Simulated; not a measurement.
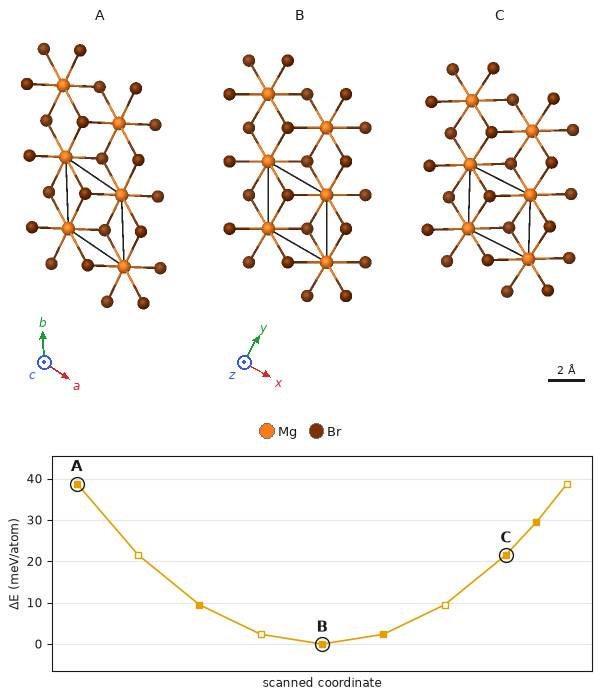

A scan of crystalline MgBr₂ (P-3m1) along one coordinate. x, y and z are the Cartesian axes of the input. Hollow markers are points alike by symmetry, not computed again. The picture is a ball-and-stick view of the cell of the calculation, repeated 1 × 2 × 1 with one cell outlined, seen along the c axis.

Level of theory: DFT PBEsol, scalar-relativistic, plane waves, PAW. (plane-wave cutoff 420 eV; k-point mesh 9 × 9 × 4; occupations gaussian; smearing width 0.05 eV; no spin polarisation). Energies (free energies at the smearing named) are counted from the cell as listed in its source, which wasn't relaxed.

> What is being scanned?

The cell is strained in shear in the xy plane, with the atoms kept at their fractional coordinates. In the frames the strain is −0.15 (A), 0.00 (B), 0.1125 (C). Of the computed points the lowest is at the strain 0.00, 0.0 meV/atom. The end points stand at 38.8 meV/atom (−0.15) and 38.8 meV/atom (0.15). The unrelaxed reference is under a pressure of −0.9 GPa. The distortion takes the space group from P-3m1 to P-1. At the strain −0.15 the cell of the drawing goes a 3.810 → 3.821 Å, b 3.810 → 4.060 Å, γ 120.0° → 126.3°.

Time and hardware: 6 of the runs behind this (PBEsol single point; inputs of 3 atoms) needed 2.7 to 11 s of wall time each (median 10 s), on one thread of Arm Neoverse V1 (where recorded). Some hosts were shared with other jobs. The program was a development build.
